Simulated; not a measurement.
Input

```
crystal:
  lattice:
    - [-5.1449114298, 5.1449114298, 5.1449114298]
    - [5.1449114298, -5.1449114298, 5.1449114298]
    - [5.1449114298, 5.1449114298, -5.1449114298]
  atoms:
    - { symbol: In, position: [0.25, 0.2162367776, 0.9662367776] }
    - { symbol: In, position: [0.75, 0.2837632224, 0.5337632224] }
    - { symbol: In, position: [0.9662367776, 0.25, 0.2162367776] }
    - { symbol: In, position: [0.5337632224, 0.75, 0.2837632224] }
    - { symbol: In, position: [0.2162367776, 0.9662367776, 0.25] }
    - { symbol: In, position: [0.2837632224, 0.5337632224, 0.75] }
    - { symbol: In, position: [0.75, 0.7837632224, 0.0337632224] }
    - { symbol: In, position: [0.25, 0.7162367776, 0.4662367776] }
    - { symbol: In, position: [0.0337632224, 0.75, 0.7837632224] }
    - { symbol: In, position: [0.4662367776, 0.25, 0.7162367776] }
    - { symbol: In, position: [0.7837632224, 0.0337632224, 0.75] }
    - { symbol: In, position: [0.7162367776, 0.4662367776, 0.25] }
    - { symbol: In, position: [0.5, 0.5, 0.5] }
    - { symbol: In, position: [0.5, 0.0, 0.0] }
    - { symbol: In, position: [0.0, 0.5, 0.0] }
    - { symbol: In, position: [0.0, 0.0, 0.5] }
    - { symbol: O, position: [0.5368475844, 0.7721131254, 0.5441941956] }
    - { symbol: O, position: [0.7279189298, 0.9926533888, 0.9558058044] }
    - { symbol: O, position: [0.9631524156, 0.5073466112, 0.235265541] }
    - { symbol: O, position: [0.7720810702, 0.7278868746, 0.264734459] }
    - { symbol: O, position: [0.5441941956, 0.5368475844, 0.7721131254] }
    - { symbol: O, position: [0.9558058044, 0.7279189298, 0.9926533888] }
    - { symbol: O, position: [0.235265541, 0.9631524156, 0.5073466112] }
    - { symbol: O, position: [0.264734459, 0.7720810702, 0.7278868746] }
    - { symbol: O, position: [0.7721131254, 0.5441941956, 0.5368475844] }
    - { symbol: O, position: [0.9926533888, 0.9558058044, 0.7279189298] }
    - { symbol: O, position: [0.5073466112, 0.235265541, 0.9631524156] }
    - { symbol: O, position: [0.7278868746, 0.264734459, 0.7720810702] }
    - { symbol: O, position: [0.4631524156, 0.2278868746, 0.4558058044] }
    - { symbol: O, position: [0.2720810702, 0.0073466112, 0.0441941956] }
    - { symbol: O, position: [0.0368475844, 0.4926533888, 0.764734459] }
    - { symbol: O, position: [0.2279189298, 0.2721131254, 0.735265541] }
    - { symbol: O, position: [0.4558058044, 0.4631524156, 0.2278868746] }
    - { symbol: O, position: [0.0441941956, 0.2720810702, 0.0073466112] }
    - { symbol: O, position: [0.764734459, 0.0368475844, 0.4926533888] }
    - { symbol: O, position: [0.735265541, 0.2279189298, 0.2721131254] }
    - { symbol: O, position: [0.2278868746, 0.4558058044, 0.4631524156] }
    - { symbol: O, position: [0.0073466112, 0.0441941956, 0.2720810702] }
    - { symbol: O, position: [0.4926533888, 0.764734459, 0.0368475844] }
    - { symbol: O, position: [0.2721131254, 0.735265541, 0.2279189298] }
basis:
  ecutwfc: 420
kpoints:
  mp_grid: { grid: [4, 4, 4] }
  band_path:
    path:
      - [[0.0, 0.0, 0.0], [0.5, -0.5, 0.5], [0.0, 0.0, 0.5], [0.0, 0.0, 0.0], [0.25, 0.25, 0.25], [0.5, -0.5, 0.5]]
      - [[0.25, 0.25, 0.25], [0.0, 0.0, 0.5]]
    npoints: 10
hamiltonian:
  xc: pbe
scf:
  occupations: { method: gaussian, width: 0.02 }
  n_extra_bands: 100
output:
  forces: true
  stress: true
  eigenvalues: true
  populations: true
  dos: { projected: true, de: 0.02, nscf_kmesh: { grid: [6, 6, 6] } }
  bader: false
  write_density: true
  write_potential: true
  elf: true
  volumetric_format: npy
```

Launched as:

```sh
dft run input.yaml --threads 8 --pin off --max-ram 22528MiB --backend cpu --events-out ev --progress --plain --runs-dir out
```

Space group Ia-3.

All numbers below come from DFT PBE, scalar-relativistic, plane waves, PAW.

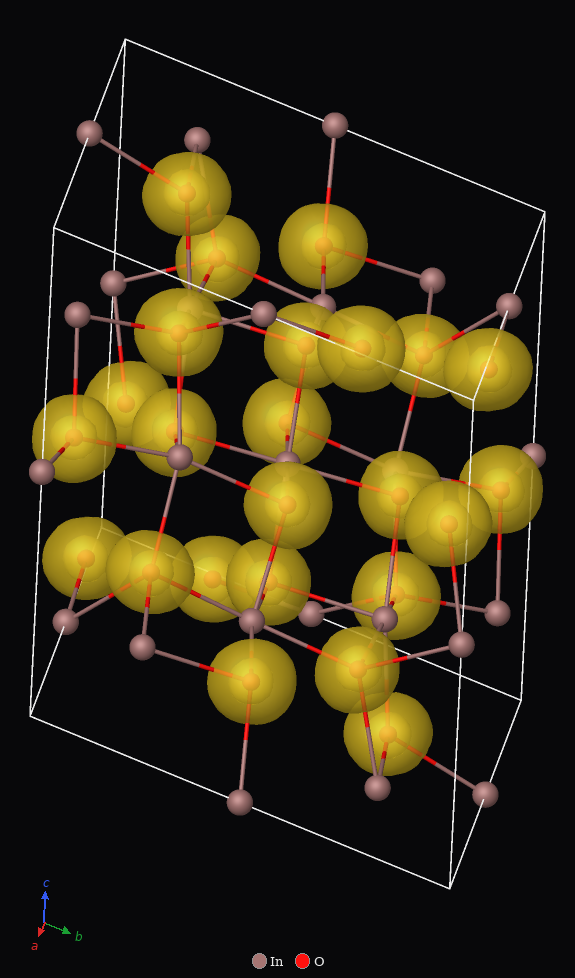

In₂O₃. Isosurface of the electron localisation function at 0.75 (yellow), seen at an oblique angle. Core shells and regions of very low density are left out. Sticks mark near contacts.

Core electrons are frozen (PAW), and the valence fields are smoothed inside the atomic spheres.

> What do the ELF domains correspond to?

At this value the surface marks out 24 regions wrapped around O (the valence shell of each), counted in one cell of 40 atoms. Regions shared between cells count once. Along the contacts the grid gives the following. In–O (2.16 Å): the ELF peaks at about 0.85 in the valence shell of O, 0.6 Å from its nucleus, and is about 0.15 at the midpoint: no localised pair shows between them. In–O (2.21 Å): the ELF peaks at about 0.85 in the valence shell of O, 0.6 Å from its nucleus, and is about 0.15 at the midpoint: no localised pair shows between them.

> Metal or insulator at this level of theory?

It is gapped, with a Kohn–Sham gap of 0.94 eV on the k-point mesh, an upper bound to the gap of this method.

A run of the PBE single point behind this (40 atoms in its input) took 57 s on 8 threads of Intel Xeon Gold 6455B (Sapphire Rapids), with a peak memory of 8.2 GiB. The host was shared, and the program was a development build.
